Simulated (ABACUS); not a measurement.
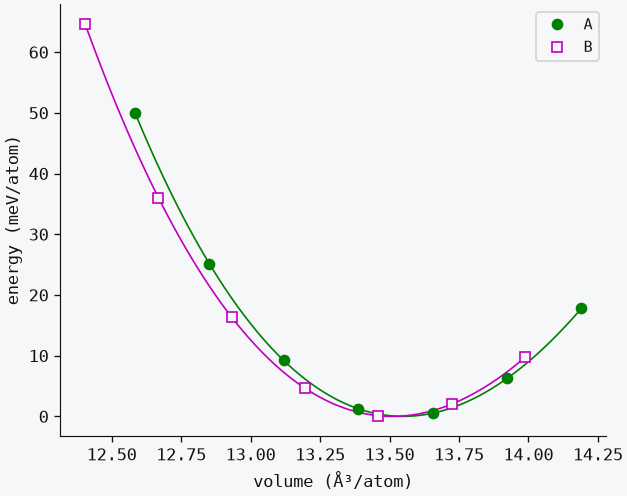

The figure compares two calculations of the energy against volume, each curve from its own zero. The first is for AlRh, space group Pm-3m (No. 221).

The cell holds 2 atoms.

Calculation (ABACUS 3.10.1): DFT in plane waves or numerical atomic orbitals with pseudopotentials, no spin polarisation; energies at scaled volumes of the given cell, shape and fractions fixed, counted from the fit's minimum, third-order Birch-Murnaghan fit. Level: PBE.

```
         setting                                value
          k mesh                                9×9×9
     occupations                          Fermi–Dirac
  smearing width                              0.05 eV
      potentials  PseudoDojo NC SR 0.4.1 PBE standard
     wave cutoff                              1211 eV
  density cutoff                              4844 eV
program settings                             basis pw
```

In the second, Rh is replaced by Ru on all its sites, which gives AlRu in the same structure. The second calculation uses wave cutoff 1142.878 eV.

Question: Which of A and B is the second calculation, and what did the change do?

Answer: A. The equilibrium volume hardly changes (13.51 and 13.55 Å³/atom) and the bulk modulus rises from 196 to 204 GPa (+4.1 %).

V0 and the bulk modulus come from third-order Birch–Murnaghan fits.

Run times: 16 timed runs behind this (PBE equation of state; inputs of 2 atoms) took 2.8 to 35 s of wall time each (median 4.8 s), on 4 MPI ranks of Intel Xeon 6975P-C (Granite Rapids) or Intel Xeon Platinum 8375C (Ice Lake). Launch command: `OMP_NUM_THREADS=1 mpirun -np 4 abacus > log`. The hosts were shared with other jobs.
